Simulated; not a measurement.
# BAs: one crystal by all-electron and frozen-core methods

Does the method matter for BAs? The same cell, functional and mesh are run with LAPW, all electrons, frozen-core PAW and datasets made for this crystal.

Program: an electronic-structure code. Level of theory: DFT PBE, scalar-relativistic. These are calculated values, not measurements.

**What was measured.**

From “Basic Physical Properties of Cubic Boron Arsenide”, 2019, arxiv:1911.11281, for a bulk crystal of BAs at 300 K: band gap 1.82 eV (indirect).

How close the calculation comes is told below.

## 1. Starting point

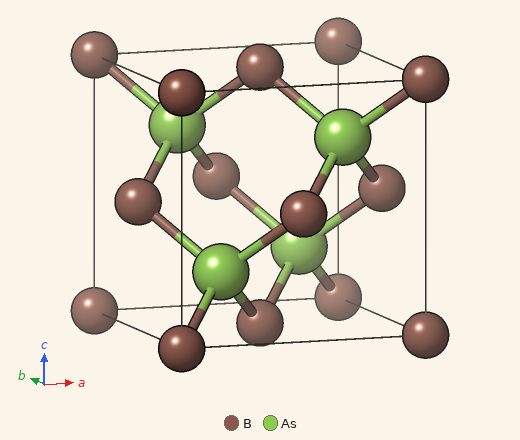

The starting structure, seen slightly off an axis (boron brown, arsenic green). Atoms on the faces are drawn again on the opposite ones. The cell drawn here is the conventional one.

As a file:

```xyz
2
Lattice="0.0000 2.3885 2.3885 2.3885 0.0000 2.3885 2.3885 2.3885 0.0000" Properties=species:S:1:pos:R:3 pbc="T T T"
B     0.0000    0.0000    0.0000
As    3.5827    3.5827    3.5827
```

The cell is a deposited one (Crystallography Open Database entry 9008833); the temperature and pressure of the measurement aren't taken into account, and nothing was relaxed.

Atoms are numbered in the order of the input: B1, As2.

## 2. LAPW, all electrons

input.yaml reads:

```yaml
crystal:
  lattice:
    - [0.0, 2.3885, 2.3885]
    - [2.3885, 0.0, 2.3885]
    - [2.3885, 2.3885, 0.0]
  atoms:
    - { symbol: B, position: [0.0, 0.0, 0.0] }
    - { symbol: As, position: [0.75, 0.75, 0.75] }
kpoints:
  mp_grid: { grid: [15, 15, 15] }
  band_path:
    path:
      - [0.0, 0.0, 0.0]
      - [-0.5, -0.5, 0.0]
      - [-0.375, -0.375, 0.25]
      - [-0.375, 0.0, 0.375]
      - [0.0, 0.0, 0.0]
      - [0.0, 0.0, 0.5]
      - [-0.5, -0.25, 0.25]
      - [-0.5, -0.5, 0.0]
    npoints: 14
scf:
  occupations: { method: fermi_dirac, width: 0.03 }
hamiltonian:
  xc: pbe
  pseudopotentials: { kind: all_electron, lapw: { basis_error: 0.00025 } }
output:
  forces: true
  stress: true
  eigenvalues: true
  populations: true
  dos: { projected: true, de: 0.2, e_range: [-14, 8] }
```

On the command line:

```
$ dft run input.yaml --threads 1 --pin off --max-ram 3072MiB --backend cpu --events-out ev --progress --plain --runs-dir out
```

The log of the run:

```text
B: projections on atomic orbitals take those of the free atom 1s2 2s2 2p1, of charge +0.00 (hamiltonian.pseudopotentials.projection_atoms)
As: projections on atomic orbitals take those of the free atom 1s2 2s2 2p6 3s2 3p6 3d10 4s2 4p3, of charge +0.00 (hamiltonian.pseudopotentials.projection_atoms)
LAPW: plane waves up to 9.898 Å⁻¹, error target 2.5e-4 eV per atom; small_component_spin mean_spin; B in spheres of 0.860 Å, 5 of its electrons in bands, Dirac shells []; As in spheres of 1.208 Å, 23 of its electrons in bands, Dirac shells []
Engine: dft
Pseudopotentials: kind: all_electron
Pseudopotential: B, LAPW, valence charge 5, Koelling and Harmon's equation, gaussian nucleus
Pseudopotential: As, LAPW, valence charge 23, Koelling and Harmon's equation, gaussian nucleus
Functional definition: PBE
  parameter kappa = 0.804
  parameter beta = 0.06672455060314922
  exchange = pbe_x(kappa = kappa, mu = beta*pi^2/3)
  correlation = pbe_c(beta = beta)
Crystal: 2 atoms, lattice volume = 27.252 Å³
Basis set: ecut = 373.2505550600447 eV, 459 PW (Γ), exchange–correlation at level 2
Bands: 18, of which v1, the nominal top of the filled ones, is band 14 counted from 1 (13 counted from 0)
Symmetry: 24 space group operations
Space group: F-43m (ITA 216), of the structure as read, at distance tolerance 3.0e-5 Å
k-points: 120 of 3375 (time reversal used)
Non-local potential: B, projectors of the file, none
Non-local potential: As, projectors of the file, none
Initial density: superposition of atomic densities (chi_scale 0.1, normalization cell, long waves kept (reshape's long-wave potential 0.00 eV rms))
Initial wavefunctions: plane waves of lowest kinetic energy (no species holds an atomic orbital)
Functional: x = pbe(κ = 0.804, μ = 0.2195149727645171), c = pbe(β = 0.06672455060314922)
iter 1 solved again at ethr=6.55e-3 eV; its pass at ethr=1.00e-1 eV (dr2=1.83e0 eV) is discarded
SCF iter   1: F=—  HF=-62200.787420 eV  |F-HF|=—  |Δ(HF+E_count)|=         —  Δρ=7.15e-2  dr2=1.84e0  ethr=6.55e-3  ⟨swp⟩=2.0  Hψ=14337  notcnv=0
preconditioner: auto → none  [insulator: Δε(μ)=1.734 eV  Ē_g=12.439 eV  σ=0.030 eV  W_gap=1.00  n_scr=14 (ndim 8)  ℏωp=20.1 eV  f_vac=0.000  D(μ)=0.00/eV (n_scr^D=0)  ε∞_Penn≈3.6]
iter 2 solved again at ethr=5.21e-4 eV; its pass at ethr=6.55e-3 eV (dr2=1.46e-1 eV) is discarded
SCF iter   2: F=—  HF=-62200.207775 eV  |F-HF|=—  |Δ(HF+E_count)|=   5.80e-1  Δρ=2.38e-2  dr2=1.46e-1  ethr=5.21e-4  ⟨swp⟩=2.0  Hψ=11366  notcnv=0
SCF iter   3: F=—  HF=-62200.170787 eV  |F-HF|=—  |Δ(HF+E_count)|=   3.70e-2  Δρ=1.02e-2  dr2=2.31e-2  ethr=5.20e-4  ⟨swp⟩=2.1  Hψ=6143  notcnv=0
SCF iter   4: F=—  HF=-62200.169284 eV  |F-HF|=—  |Δ(HF+E_count)|=         —  Δρ=2.87e-3  dr2=1.96e-3  ethr=8.26e-5  ⟨swp⟩=2.0  Hψ=6120  notcnv=0
the basis was enlarged: its passes take 264.3 KiB over the memory plan, 1 of 1 planned eigensolver slots
SCF iter   5: F=—  HF=-62200.168472 eV  |F-HF|=—  |Δ(HF+E_count)|=   8.12e-4  Δρ=5.58e-4  dr2=5.61e-5  ethr=6.99e-6  ⟨swp⟩=2.5  Hψ=5775  notcnv=0
SCF iter   6: F=—  HF=-62200.168515 eV  |F-HF|=—  |Δ(HF+E_count)|=   4.29e-5  Δρ=7.67e-5  dr2=1.14e-6  ethr=2.00e-7  ⟨swp⟩=3.0  Hψ=6025  notcnv=0
SCF iter   7: F=-62200.168517 eV  HF=-62200.168517 eV  |F-HF|=1.49e-8  |Δ(HF+E_count)|=   1.68e-6  Δρ=6.62e-6  dr2=1.02e-8  ethr=4.07e-9  ⟨swp⟩=3.0  Hψ=6083  notcnv=0
SCF 1 converged in 7 iterations: F = -62200.168517 eV  dr2 = 1.02e-8
NSCF: frozen V_eff on 99 k-points
SCF converged after 7 iterations
Free energy (F): -62200.168517 eV
Harris-Foulkes:  -62200.168517 eV  (|F-HF|=1.49e-8)
Internal energy: -62200.168517 eV  (E = F + TS)
E sigma→0 (E₀):  -62200.168517 eV
Fermi energy:    12.307569 eV
--- Per-component energies (eV) ---
  E_band       = -1573.270807
  E_kinetic    = 63570.661229
  E_xc         = -2393.729372
  E_electrostatic = -123377.100374  (all electrons and nuclei)
  E_smearing   = -0.000000  (= −TS)
  E_closure    = 0.000000  (closes the sum)
  E_atoms      = -62188.745975  (free atoms, spherical and without spin; not in F)
  Σ components = -62200.168517   (vs F -62200.168517, Δ=0.00e0)
  Basis errors (estimates in eV, not in F): energy 1.4e-4 per atom: plane waves 1.3e-4 (7.6e-5 summed), levels above the bands 3.0e-131, relativity 9.8e-9, radial functions 8.5e-6, core shells 1.5e-11; eigenvalues (radial functions only) 4.5e-7; not estimated: angular momenta, meshes, grids; target (lapw.basis_error) 2.5e-4; muffin-tin radii B 0.860 Å, As 1.208 Å
--- Forces (eV/Å), atoms counted from 1 ---
  atom   1  B     -0.00000000     0.00000000    -0.00000000
  atom   2  As     0.00000000     0.00000000    -0.00000000
  max |Σ_I F_I| component: 4.16e-17 eV/Å
--- Stress (GPa, compression-positive) ---
        2.731706       0.000000      -0.000000
        0.000000       2.731706       0.000000
       -0.000000       0.000000       2.731706
  P = ⅓ Tr σ = 2.7317 GPa (27.317 kbar)
--- Band table (eV; the first three rows and the last of 120) ---
  k-point 0: bands = ["-173.6634", "-162.0339", "-117.0371", "-117.0371", "-117.0371", "-24.1020", "-24.1020", "-24.1020", "-24.0800", "-24.0800", "-3.6739", "11.7241", "11.7241", "11.7241", "15.0084", "15.0084", "15.0084", "16.4088"]
  k-point 1: bands = ["-173.6634", "-162.0339", "-117.0371", "-117.0371", "-117.0371", "-24.1018", "-24.1016", "-24.1016", "-24.0800", "-24.0800", "-3.6008", "11.0139", "11.5791", "11.5791", "15.1399", "15.1994", "15.1994", "16.8183"]
  k-point 2: bands = ["-173.6634", "-162.0339", "-117.0371", "-117.0371", "-117.0371", "-24.1014", "-24.1007", "-24.1007", "-24.0799", "-24.0799", "-3.3831", "9.5662", "11.2392", "11.2392", "15.1091", "15.6478", "15.6478", "17.8253"]
  k-point 119: bands = ["-173.6634", "-162.0339", "-117.0371", "-117.0371", "-117.0371", "-24.0988", "-24.0945", "-24.0866", "-24.0826", "-24.0769", "0.6150", "3.6905", "6.0828", "6.8220", "16.5614", "17.7349", "18.6311", "19.1604"]
--- Löwdin populations: 2 sites ---
  site symbol       q [e]
     0      B      5.6070
     1     As     32.3548
  spilling = 0.001004 (of n_electrons = 38.000000)
```

Wall time 31 s (1 thread of Intel Xeon Platinum 8488C (Sapphire Rapids), shared host); peak memory 0.46 GiB.

Read from it: pressure 2.73 GPa; gap 1.19 eV, indirect from Γ to Γ–X.

At the corners of the path (eV, zero at the valence-band top):

```tsv
point	band 11	band 12	band 13	band 14	band 15	band 16	band 17
Γ	-15.40	0.00	0.00	0.00	3.28	3.28	3.28
X	-11.22	-8.52	-4.07	-4.07	1.44	1.45	11.40
U	-11.26	-8.13	-5.94	-3.48	2.05	5.56	9.24
K	-11.26	-8.13	-5.94	-3.48	2.05	5.56	9.24
Γ	-15.40	0.00	0.00	0.00	3.28	3.28	3.28
L	-12.53	-8.78	-1.82	-1.82	2.70	4.80	4.80
W	-11.06	-8.05	-5.48	-5.19	5.27	5.95	6.82
X	-11.22	-8.52	-4.07	-4.07	1.44	1.45	11.40
```

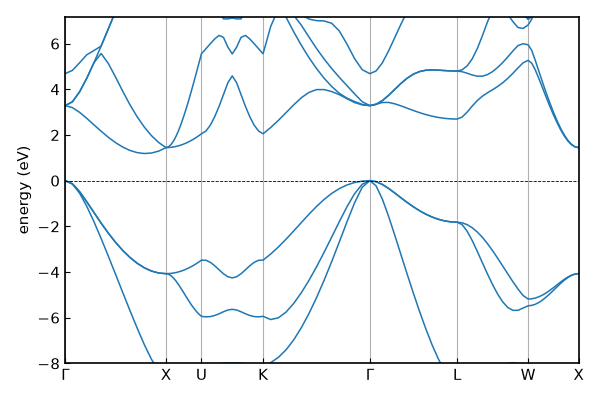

The leg U–K joins two equivalent points. Bands along the path, counted from its valence-band top.

States per cell, counted by energy window (eV from the valence-band top, on a grid of 0.20 eV):

```tsv
from	to	total	As 4p	B 2p	B 2s	As 4s
-10	-9	0.00	0.00	0.00	0.00	0.00
-9	-8	0.64	0.33	0.08	0.21	0.02
-8	-7	0.63	0.30	0.10	0.17	0.05
-7	-6	0.30	0.14	0.07	0.06	0.04
-6	-5	0.78	0.39	0.29	0.06	0.03
-5	-4	0.96	0.47	0.40	0.05	0.03
-4	-3	1.10	0.54	0.49	0.04	0.02
-3	-2	0.97	0.47	0.46	0.02	0.01
-2	-1	0.50	0.23	0.25	0.01	0.00
-1	0	0.13	0.06	0.07	0.00	0.00
0	1	0.00	0.00	0.00	0.00	0.00
1	2	0.21	0.05	0.07	0.04	0.03
2	3	0.67	0.15	0.24	0.11	0.08
3	4	1.32	0.27	0.51	0.18	0.18
4	5	1.08	0.37	0.35	0.11	0.07
5	6	1.15	0.37	0.38	0.11	0.09
```

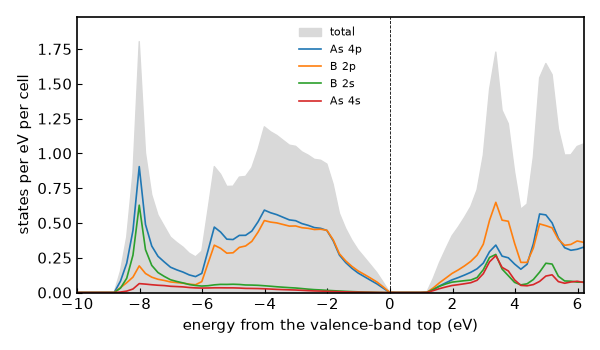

Density of states, total and projected.

## 3. Frozen-core PAW

input.yaml: that of step 2 with these lines changed.

```diff
@@ -25,3 +25,3 @@
   xc: pbe
-  pseudopotentials: { kind: all_electron, lapw: { basis_error: 0.00025 } }
+  pseudopotentials: { kind: paw }
 output:
@@ -30,3 +30,9 @@
   eigenvalues: true
+  efg: { contact_densities: true }
   populations: true
+  bader: true
   dos: { projected: true, de: 0.2, e_range: [-14, 8] }
+  write_density: true
+  write_potential: true
+  elf: true
+  volumetric_format: npy
```

On the command line:

```
$ dft run input.yaml --threads 1 --pin off --max-ram 3072MiB --backend cpu --events-out ev --progress --plain --runs-dir out
```

The log of the run:

```text
[... 1 set-up line as earlier in the session ...]
Pseudopotentials: kind: paw
Pseudopotential: B, paw, valence charge 3, recommended cutoff 420 eV (normal)
Pseudopotential: As, paw, valence charge 15, recommended cutoff 420 eV (normal)
[... 5 set-up lines as earlier in the session ...]
Crystal: 2 atoms, lattice volume = 27.252 Å³
Basis set: ecut = 420 eV, 531 PW (Γ), exchange–correlation on 48×48×48 points (8 copies of the dense FFT grid, shifted against one another)
Bands: 13, of which v1, the nominal top of the filled ones, is band 9 counted from 1 (8 counted from 0)
[... 2 set-up lines as earlier in the session ...]
k-points: 120 of 3375 (time reversal used)
Non-local potential: B, projectors of the file, l = 0: 2, l = 1: 2, l = 2: 1
Non-local potential: As, projectors of the file, l = 0: 2, l = 1: 2, l = 2: 3, l = 3: 1
PAW form: soft (Blöchl's): semilocal exchange-correlation on the pseudo side does not see the compensation charge
PAW one-centre angular grid: B, 110 points (default); XC on 64 Gauss nodes
PAW one-centre angular grid: As, 590 points (default); XC on 64 Gauss nodes
Initial density: superposition of atomic densities (neutral atoms: chi_scale 0, normalization atom), corrected by the library's trained network
Initial wavefunctions: pseudopotential atomic-orbital guess
[... 1 set-up line as earlier in the session ...]
SCF iter   1: F=—  HF=-5012.100510 eV  |F-HF|=—  |Δ(HF+E_count)|=         —  Δρ=7.98e-4  dr2=1.03e-4  ethr=1.77e-3  ⟨swp⟩=5.9  Hψ=8780  notcnv=0
preconditioner: auto → none  [insulator: Δε(μ)=1.185 eV  Ē_g=12.414 eV  σ=0.030 eV  W_gap=1.00  n_scr=8 (ndim 8)  ℏωp=20.1 eV  f_vac=0.001  D(μ)=0.00/eV (n_scr^D=0)  ε∞_Penn≈3.6]
SCF iter   2: F=—  HF=-5012.100600 eV  |F-HF|=—  |Δ(HF+E_count)|=   8.95e-5  Δρ=4.46e-4  dr2=3.26e-5  ethr=5.72e-7  ⟨swp⟩=2.9  Hψ=3831  notcnv=0
SCF iter   3: F=—  HF=-5012.100624 eV  |F-HF|=—  |Δ(HF+E_count)|=   2.46e-5  Δρ=2.48e-4  dr2=5.61e-6  ethr=1.81e-7  ⟨swp⟩=2.3  Hψ=2474  notcnv=0
SCF iter   4: F=—  HF=-5012.100648 eV  |F-HF|=—  |Δ(HF+E_count)|=   2.43e-5  Δρ=4.84e-5  dr2=7.88e-7  ethr=3.12e-8  ⟨swp⟩=2.4  Hψ=2629  notcnv=0
iter 5 did not close the SCF: its close was put off for the readings that it lacked (scf_convergence_deferred on its scf_iter line)
SCF iter   5: F=-5012.100648 eV  HF=-5012.100648 eV  |F-HF|=4.19e-8  |Δ(HF+E_count)|=   1.78e-7  Δρ=1.48e-5  dr2=6.27e-8  ethr=4.38e-9  ⟨swp⟩=2.0  Hψ=2624  notcnv=0
SCF iter   6: F=-5012.100648 eV  HF=-5012.100648 eV  |F-HF|=1.21e-8  |Δ(HF+E_count)|=   5.29e-9  Δρ=5.65e-6  dr2=7.84e-9  ethr=3.48e-10  ⟨swp⟩=5.3  Hψ=7571  notcnv=0
SCF 1 converged in 6 iterations: F = -5012.100648 eV  dr2 = 7.84e-9
NSCF: frozen V_eff on 99 k-points
SCF converged after 6 iterations
Free energy (F): -5012.100648 eV
Harris-Foulkes:  -5012.100648 eV  (|F-HF|=1.21e-8)
Internal energy: -5012.100648 eV  (E = F + TS)
E sigma→0 (E₀):  -5012.100648 eV
Fermi energy:    11.707799 eV
--- Per-component energies (eV) ---
  E_band       = -210.291990
  E_kinetic    = 152.074606
  E_local      = -1693.913444  (includes V_loc(G=0)·N_el)
  E_nonlocal   = -657.791584
  E_hartree    = 940.031294
  E_xc         = -111.431525
  E_vxc        = -117.663176  (∫ρ·V_xc dr)
  E_paw        = -1915.295005  (= ΣΔE_a)
  E_vpaw       = 226.942710  (= ΣTr[D̂ρ^β])
  E_aug_tail   = 0.000007  (compensation charges beyond the density's cutoff)
  E_ewald      = -1725.774997
  E_smearing   = -0.000000  (= −TS)
  E_closure    = 0.000000  (closes the sum)
  Σ components = -5012.100648   (vs F -5012.100648, Δ=0.00e0)
--- Forces (eV/Å), atoms counted from 1 ---
  atom   1  B     -0.00000000     0.00000000     0.00000000
  atom   2  As     0.00000000     0.00000000     0.00000000
  max |Σ_I F_I| component: 5.55e-16 eV/Å
--- Stress (GPa, compression-positive) ---
        2.770951      -0.000000      -0.000000
        0.000000       2.770951       0.000000
        0.000000       0.000000       2.770951
  P = ⅓ Tr σ = 2.7710 GPa (27.710 kbar)
--- PAW observables at the nuclei: V_zz in 10²¹ V/m², potentials from the cell's mean, atoms counted from 1 ---
  atom   1  B  V_zz =    -0.000000   η = 0.0000   by run symmetry: forbidden
            electrostatic potential = -326.801858 V   contact ρ = 486.289883 e/Å³
  atom   2  As V_zz =    -0.000000   η = 0.0000   by run symmetry: forbidden
            electrostatic potential = -4516.290910 V   contact ρ = 235480.811641 e/Å³
--- Band table (eV; the first three rows and the last of 120) ---
  k-point 0: bands = ["-24.6855", "-24.6855", "-24.6855", "-24.6632", "-24.6632", "-4.2777", "11.1256", "11.1256", "11.1256", "14.4066", "14.4066", "14.4066", "15.7991"]
  k-point 1: bands = ["-24.6853", "-24.6851", "-24.6851", "-24.6631", "-24.6631", "-4.2046", "10.4147", "10.9804", "10.9804", "14.5376", "14.5977", "14.5977", "16.2096"]
  k-point 2: bands = ["-24.6849", "-24.6842", "-24.6842", "-24.6631", "-24.6631", "-3.9866", "8.9663", "10.6403", "10.6403", "14.5055", "15.0461", "15.0461", "17.2183"]
  k-point 119: bands = ["-24.6823", "-24.6780", "-24.6700", "-24.6658", "-24.6601", "0.0145", "3.0893", "5.4825", "6.2222", "15.9597", "17.1317", "18.0286", "18.5570"]
--- Löwdin populations: 2 sites ---
  site symbol       q [e]
     0      B      3.5943
     1     As     14.3678
  spilling = 0.002106 (of n_electrons = 18.000000)
--- Bader charges: 2 sites ---
  site symbol  charge [e]  shift [e]
     0      B      0.1258     0.0154
     1     As     -0.1258     0.0154
  estimated error of the sums over rays = 3.7e-4 e
```

It took 21 s on 1 thread of Intel Xeon Platinum 8488C (Sapphire Rapids), shared host; peak memory 0.44 GiB.

Result: pressure 2.77 GPa; gap 1.18 eV, indirect from Γ to Γ–X.

```tsv
atom	Bader charge (e)	basin volume (Å³)
B1	+0.13	8.95
As2	-0.13	18.30
```

The fields are shown in the conventional cell of this run's space group, carried over from its grid by interpolation.

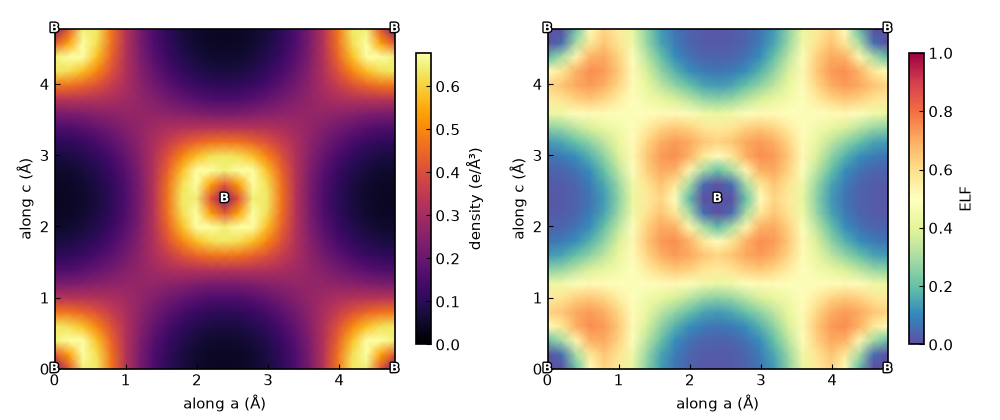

Density (left) and ELF (right) in a lattice plane of the grid's cell (edges 4.78 and 4.78 Å, at 0.000 of the third edge), which holds B. Only atoms in the plane are labelled. Both are smooth fields of the valence electrons: close to the nuclei they are not physical.

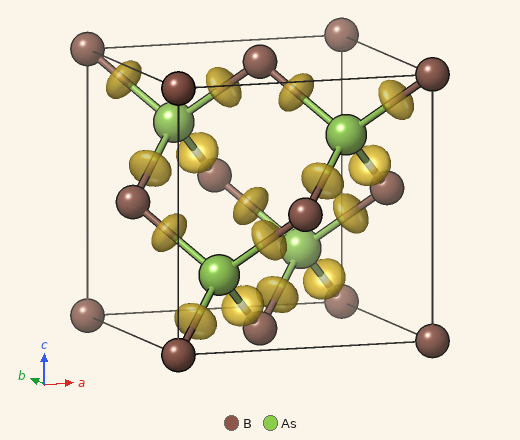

Surface of ELF = 0.84, drawn in one cell.

The highest ELF values outside the cores: 0.90 on the B–As line, 0.8 Å from B.

## 4. Datasets made for this crystal

input.yaml: that of step 3 with these lines changed.

```diff
@@ -20,3 +20,3 @@
       - [-0.5, -0.5, 0.0]
-    npoints: 14
+    npoints: 8
 scf:
@@ -25,3 +25,3 @@
   xc: pbe
-  pseudopotentials: { kind: paw }
+  pseudopotentials: { kind: all_electron, datasets: crystal }
 output:
@@ -31,8 +31 @@
   efg: { contact_densities: true }
-  populations: true
-  bader: true
-  dos: { projected: true, de: 0.2, e_range: [-14, 8] }
-  write_density: true
-  write_potential: true
-  elf: true
-  volumetric_format: npy
```

On the command line:

```
$ dft run input.yaml --threads 1 --pin off --max-ram 3072MiB --backend cpu --events-out ev --progress --plain --runs-dir out
```

The log of the run (excerpt; [...] marks lines left out):

```text
[...]
[... 1 set-up line as earlier in the session ...]
Pseudopotential: B, paw, valence charge 3, recommended cutoff 260 eV (normal), Koelling and Harmon's equation, gaussian nucleus
Pseudopotential: As, paw, valence charge 15, recommended cutoff 260 eV (normal), Koelling and Harmon's equation, gaussian nucleus
[... 1 set-up line as earlier in the session ...]
[...]
Crystal: 2 atoms, lattice volume = 27.252 Å³
Basis set: ecut = 260 eV, 259 PW (Γ), exchange–correlation on 40×40×40 points (8 copies of the dense FFT grid, shifted against one another)
Bands: 8, of which v1, the nominal top of the filled ones, is band 4 counted from 1 (3 counted from 0)
[... 2 set-up lines as earlier in the session ...]
k-points: 120 of 3375 (time reversal used)
[...]
--- Forces (eV/Å), atoms counted from 1 ---
  atom   1  B     -0.00000000    -0.00000000     0.00000000
  atom   2  As     0.00000000    -0.00000000    -0.00000000
[...]
--- Stress (GPa, compression-positive) ---
        2.731112      -0.000000      -0.000000
        0.000000       2.731112       0.000000
       -0.000000       0.000000       2.731112
  P = ⅓ Tr σ = 2.7311 GPa (27.311 kbar)
  It holds what live shells' own plane waves past their cutoff add
--- PAW observables at the nuclei: V_zz in 10²¹ V/m², potentials from the cell's mean, atoms counted from 1 ---
  atom   1  B  V_zz =    -0.000000   η = 0.0000   by run symmetry: forbidden
            electrostatic potential = -326.867483 V   contact ρ = 486.312144 e/Å³
  atom   2  As V_zz =    +0.000000   η = 0.0000   by run symmetry: forbidden
            electrostatic potential = -4516.176982 V   contact ρ = 235552.118389 e/Å³
--- Band table (eV; the first three rows and the last of 120) ---
  k-point 0: bands = ["-3.6739", "11.7241", "11.7241", "11.7241", "15.0084", "15.0084"]
[...]
```

Run time: 15 s. Hardware: 1 thread of Intel Xeon Platinum 8488C (Sapphire Rapids), shared host; peak memory 0.5 GiB.

This run gives: pressure 2.73 GPa; gap 1.19 eV.

```tsv
atom	contact density (e/Å³)
B1	486.3121
As2	235552.1
```

## 5. Side by side

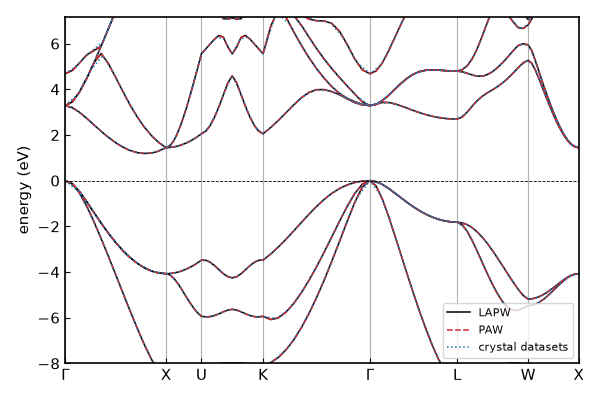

The leg U–K joins two equivalent points. Bands of 3 runs (LAPW; PAW; crystal datasets) drawn together, counted from each run's valence-band top.

| method | pressure (GPa) | gap (eV) | SCF cycles, all passes |
| --- | --- | --- | --- |
| LAPW | 2.73 | 1.19 | 7 |
| PAW | 2.77 | 1.18 | 6 |
| crystal datasets | 2.73 | 1.19 | 7 |

## 6. Results

```
           quantity                                           value
           pressure  LAPW 2.73, PAW 2.77, crystal datasets 2.73 GPa
         gap (LAPW)                 1.19 eV, indirect from Γ to Γ–X
Bader charges (PAW)                           B1 +0.13, As2 -0.13 e
  highest ELF (PAW)                             0.90, 0.82 Å from B
```

At this geometry the cell is under compression of 2.7 GPa, so it would expand if let go. A gap opens: 1.19 eV, indirect from Γ to Γ–X. It is the Kohn-Sham gap of a semilocal functional, which mostly lies below the gap found in experiment. Against the measured gap of BAs, 1.82 eV (indirect; 300 K; “Basic Physical Properties of Cubic Boron Arsenide”, 2019, arxiv:1911.11281), the calculated 1.19 eV is off by -34.8 %. Semilocal functionals fall short of gaps. The calculation has no temperature and no excitons, and leaves out spin-orbit coupling. B 2p states make 52 % of the projected weight in the top eV of the valence band. The projection holds only the free atom's occupied shells (B 2s, B 2p, As 4s, As 4p in this range). In pressure, PAW differs from LAPW by +0.04 GPa and less than 0.01 eV in the gap.
